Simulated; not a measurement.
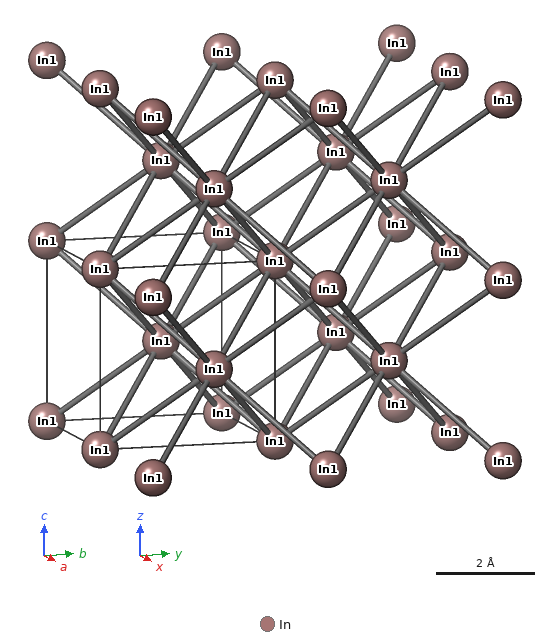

Solid In (Im-3m): the cell is strained equally along x and y and separately along z, with the atoms kept at their fractional coordinates. x, y and z are the Cartesian axes of the input. The picture shows the reference cell. Style: ball-and-stick. Shown: the conventional cell (2 times the calculation's cell), repeated 2 × 2 × 2 with one cell outlined, slightly off an axis. Lengths and directions refer to the drawn axes.

The calculation used DFT PBE, scalar-relativistic, plane waves, PAW. (plane-wave cutoff 420 eV; k-point mesh 18 × 18 × 18; occupations gaussian; smearing width 0.15 eV; no spin polarisation). Energies (free energies at the smearing named) are counted from the cell as listed in its source, which wasn't relaxed.

```
CELL_PARAMETERS angstrom
-1.88253 1.88253 1.88253
1.88253 -1.88253 1.88253
1.88253 1.88253 -1.88253
ATOMIC_POSITIONS crystal
In 0.00000 0.00000 0.00000
```

**Give the energy at each point on a grid with rows −0.080, −0.040, 0.000, 0.040, 0.080 and columns −0.080, −0.040, 0.000, 0.040, 0.080 (strain along x and y; strain along z).**

Rows: strain along x and y; columns: strain along z; values in meV/atom.

```csv
,−0.080,−0.040,0.000,0.040,0.080
−0.080,339,233,151,88,44
−0.040,151,89,44,16,0
0.000,47,17,0,−5,−1
0.040,2,−4,0,12,31
0.080,0,11,30,55,84
```

In pairs of (strain along x and y; strain along z): the lowest computed point lies at (0.000, 0.040) (−5 meV/atom), the highest at (−0.080, −0.080) (339 meV/atom). The valley is tilted: raising the in-plane strain is made harder by raising the strain along z. Over the ranges scanned the energy rises more along the first axis, the in-plane strain. The pressure runs from −4.0 GPa at (0.080, 0.080) to 21.3 GPa at (−0.080, −0.080).

As a map, interpolated between the computed points (dots):

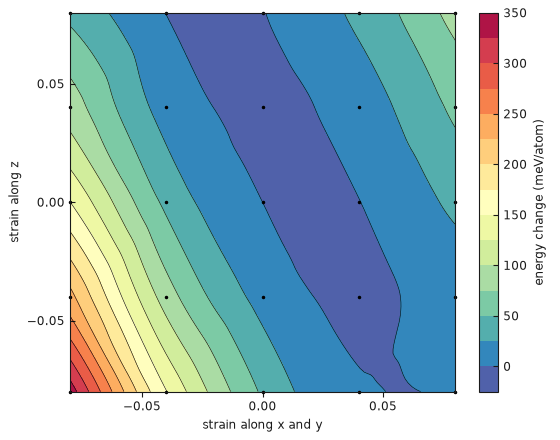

Time and hardware: 25 of the runs behind this (PBE single point) took 0.96 to 2.8 s of wall time each (median 2.6 s), on one thread (processor not recorded). The program was a development build.
